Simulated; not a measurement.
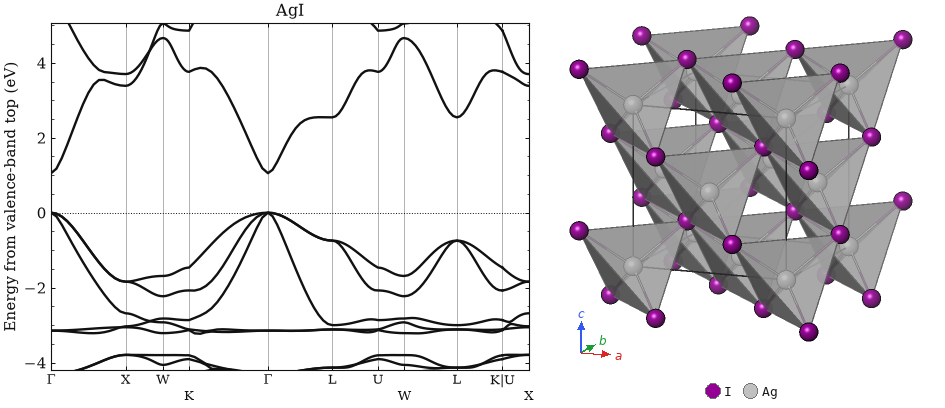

Write a caption that states what the plot shows.

Band structure of zincblende AgI, space group F-43m (No. 216), 2 atoms in the primitive cell (cubic a = 6.473 Å), beside the structure. Method: LDA, built-in PAW, no spin polarisation, no spin-orbit coupling, 7×7×7 k mesh, 420 eV cutoff. Energies are counted from the top of the valence band.

The material is gapped. The gap along this path is 1.06 eV and direct: both edges lie at Γ. Three bands meet at the valence-band top at Γ: it is triply degenerate (spin aside). The top valence band spans 1.8 eV and the lowest conduction band 3.6 eV. The direct gaps are 6.35 eV at W, 1.06 eV at Γ and 5.22 eV at K.

Spin-orbit coupling is left out, which matters for I. The PAW data sets were made with another functional. LDA, GGA and most meta-GGA functionals understate gaps.

Time and hardware: a run of the LDA band structure behind this (2 atoms in its input) took 12 s of wall time on one thread of Intel Xeon at 2.3 GHz, with a peak memory of 0.41 GiB. The host was shared, and the program was a development build.
